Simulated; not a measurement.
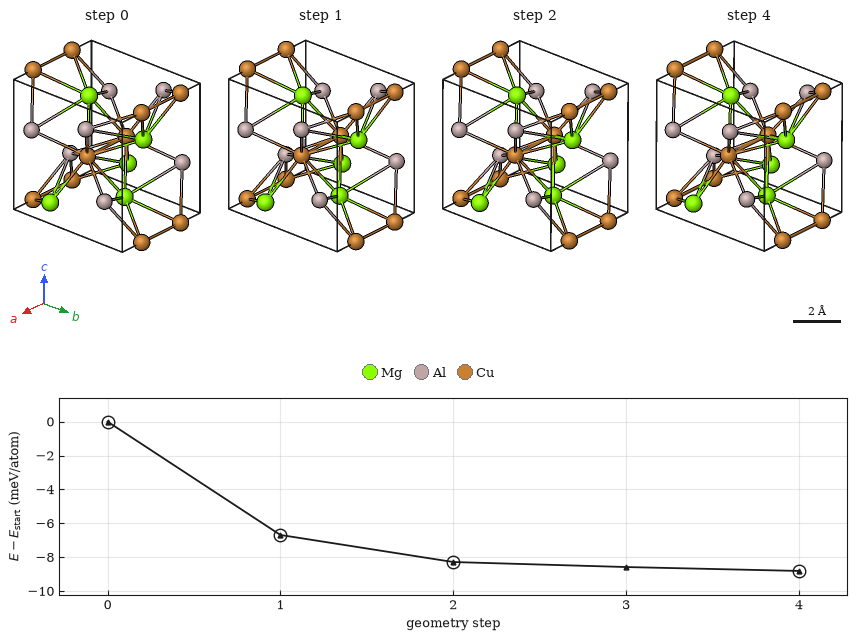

Frames of a relaxation of crystalline MgAlCu (set up in Amm2), marked on the history of the run. Style: ball-and-stick. Shown: the cell of the calculation, from a free direction.

Case: 4 of 8 Al sites taken by Mg, cell and atoms relaxed.

Method: DFT PBEsol, scalar-relativistic, plane waves, PAW. Set-up: plane-wave cutoff 420 eV; k-point mesh 8 × 6 × 6; occupations gaussian; smearing width 0.1 eV; no spin polarisation; cell and atoms relaxed; force threshold 0.015 eV/Å; at most 60 steps.

**What happens along the run?**

The run was cut off at its time limit before it had confirmed the relaxation, so the last structure need not be the relaxed one. The atom that moves furthest relative to the cell is an Al atom (0.13 Å along [0 1 −1]). Largest moves by element: Al 0.13 Å, Mg 0.07 Å, Cu 0.07 Å. The volume changes by −1.2 %, with a 5.007 → 4.983 Å (−0.5 %), b = c 6.191 → 6.170 Å (−0.3 %), α 90.0° → 89.3°. Some distances before and after: Al–Al 2.870 → 2.761 Å, Mg–Mg 2.870 → 2.944 Å, Cu–Cu 2.504 → 2.437 Å, Al–Mg 2.923 → 2.863 Å. The space group stays Amm2 (No. 38). The energy falls by 8.8 meV per atom in 4 geometry steps. Largest force component: 0.3 eV/Å at the start, 0.012 eV/Å at the end. The pressure goes from −1.09 to 0.06 GPa. From step 0 to 1: an Al atom moves most (0.08 Å), volume −0.9 %, energy −6.7 meV per atom. From step 1 to 2: Mg and Al atoms move most (0.04 Å), volume −0.7 %, energy −1.6 meV per atom. From step 2 to 4: an Al atom moves most (0.05 Å), volume +0.4 %, energy −0.5 meV per atom.

```json
{"step": "0", "E − E(0), meV/atom": "0.00", "largest force component, eV/Å": "0.3026", "pressure, GPa": "-1.09", "volume, Å³/atom": "15.995"}
{"step": "1", "E − E(0), meV/atom": "-6.69", "largest force component, eV/Å": "0.1732", "pressure, GPa": "-0.24", "volume, Å³/atom": "15.859"}
{"step": "2", "E − E(0), meV/atom": "-8.29", "largest force component, eV/Å": "0.0558", "pressure, GPa": "0.33", "volume, Å³/atom": "15.746"}
{"step": "3", "E − E(0), meV/atom": "-8.58", "largest force component, eV/Å": "0.0577", "pressure, GPa": "-0.30", "volume, Å³/atom": "15.871"}
{"step": "4", "E − E(0), meV/atom": "-8.81", "largest force component, eV/Å": "0.0115", "pressure, GPa": "0.06", "volume, Å³/atom": "15.806"}
```

The PBEsol cell relaxation behind this (12 atoms in its input) was stopped at its time limit after 5.7 min of wall time on 2 threads of Intel Xeon Platinum 8259CL (Skylake/Cascade Lake), with a peak memory of 1 GiB. The command was `dft run input.yaml --threads 2 --pin off --max-ram 5120MiB --backend cpu --events-out ev --progress --plain --runs-dir out`. The host was shared, so the time is rough. The program was a development build.
